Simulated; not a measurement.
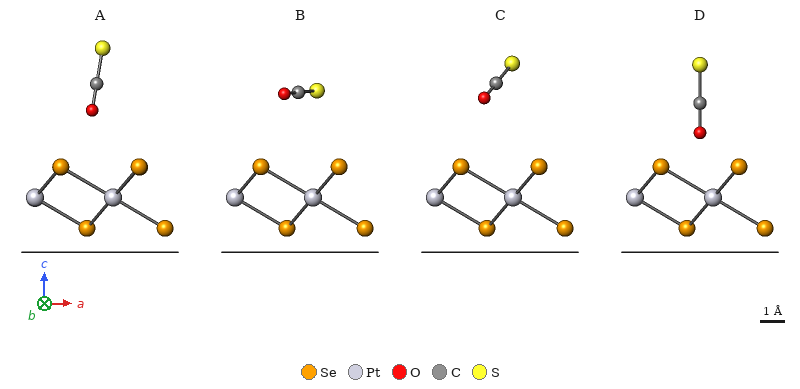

4 geometries from one constrained relaxation of a slab of composition Pt4CSe8SO (cut from the P-3m1 phase), in shuffled order. Style: ball-and-stick. Shown: the cell of the calculation, outlined in the plane, without the vacuum (origin shifted), along the b axis.

Case: 1 COS a cell, inverted, over a bridge Se-Se site. The slab is the (0 0 1) face of PtSe2 with COS on it. 4 atoms are held fixed.

Level of theory: DFT PBE+D3(BJ), scalar-relativistic, plane waves, PAW. Settings: plane-wave cutoff 420 eV; k-point mesh 3 × 3 × 1; occupations gaussian; smearing width 0.1 eV; no spin polarisation; dipole correction; atoms relaxed in a fixed cell; force threshold 0.04 eV/Å; at most 100 steps.

Q: Order the frames from highest to lowest energy.

A: D, A, C, B. They are steps 0, 6, 15, 24, at +1.567 eV per cell of the calculation, +0.170 eV per cell of the calculation, +82.2 meV per cell of the calculation relative to the last. The largest move is that of the O atom, 2.09 Å at 39° to the normal (+c side). Largest moves by element: O 2.09 Å, S 1.79 Å, C 0.48 Å. Se and Pt stay in place. The cell doesn't change. Near-neighbour distances that change, for instance: O–Se 2.361 → 3.821 Å, C–O 1.238 → 1.169 Å, C–S 1.611 → 1.566 Å. The energy falls by 1.567 eV per cell of the calculation in 22 accepted moves (24 points after the start). The largest force component goes from 7 to 0.029 eV/Å. The line search rejected the trial step at point 10 of the run, counted from 0. 1 step only repeated the SCF at the same geometry. Cost: 8.1 min on 4 threads of Arm Neoverse V2 (shared host), peak memory 2.8 GiB.

Limits of the set-up: the periodic images lie only 7.5 Å apart, so the values are limited by the cell's size.
